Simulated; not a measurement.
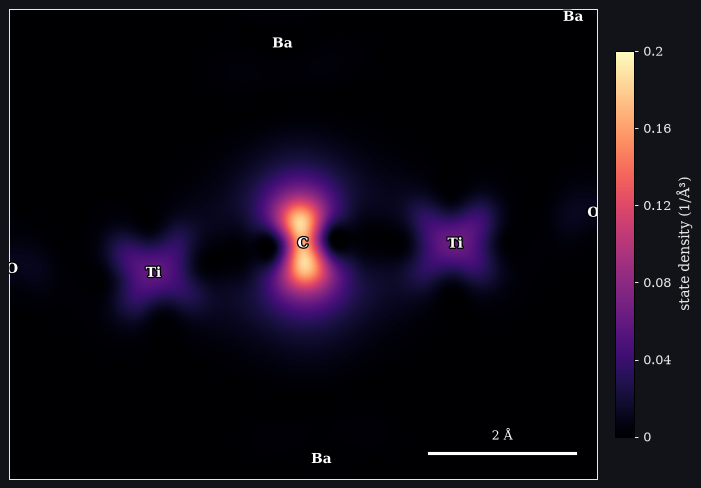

The picture shows: C on an oxygen site in BaTiO3 (40-site supercell, relaxed). Density of the Kohn–Sham states between +0.48 and +1.09 eV from the Fermi level (set midway between the highest filled and lowest empty level), scaled to one electron: a map on a plane through the defect site (centre) and two of its neighbours; periodic copies of the defect may show near the edges.

Host space group R3m; k mesh 3×3×3, Gaussian smearing of 0.05 eV; spin-polarised. Periodic copies of the defect are only 8.0 Å apart, so its states may overlap. The defect started at one place with small seeded moments; other sites and spin states weren't tried.

The calculation used an electronic-structure code, DFT PBE, scalar-relativistic, plane waves, PAW.

In a PAW calculation such maps are meaningful between the atoms, not at the nuclei.

Describe this state.

The summed density of these states is localised: about 65 % of it stands above the even share that like atoms far from the site hold, and about 75 % lies on the 15 atoms within 3.0 Å of the site, out of 40. The largest shares are on the C atom at the site (35 %) and two Ti atoms 2.1 Å from the site (10 % together).
Shares are sums over atomic cells sized by the Bader volumes.
Projected on a minimal set of atomic orbitals, a measure other than the cells, its character is Ti 3d (40 %), C 2p (40 %) and O 2p (15 %).
The window holds 2.4 one-electron states a cell.
The perfect supercell's gap on this k mesh is 2.4 eV (semilocal functionals narrow gaps, and a coarse mesh can miss the band edges).

Cost: 4 timed runs behind this (inputs of 40 atoms) took 34 s to 27 min of wall time each, on 4 threads of Arm Neoverse N1. Launch command: `dft run input.yaml --threads 4 --pin off --max-ram 10240MiB --backend cpu --events-out ev --progress --plain --runs-dir out`. The hosts were shared, so the times are rough. The program was a development build.
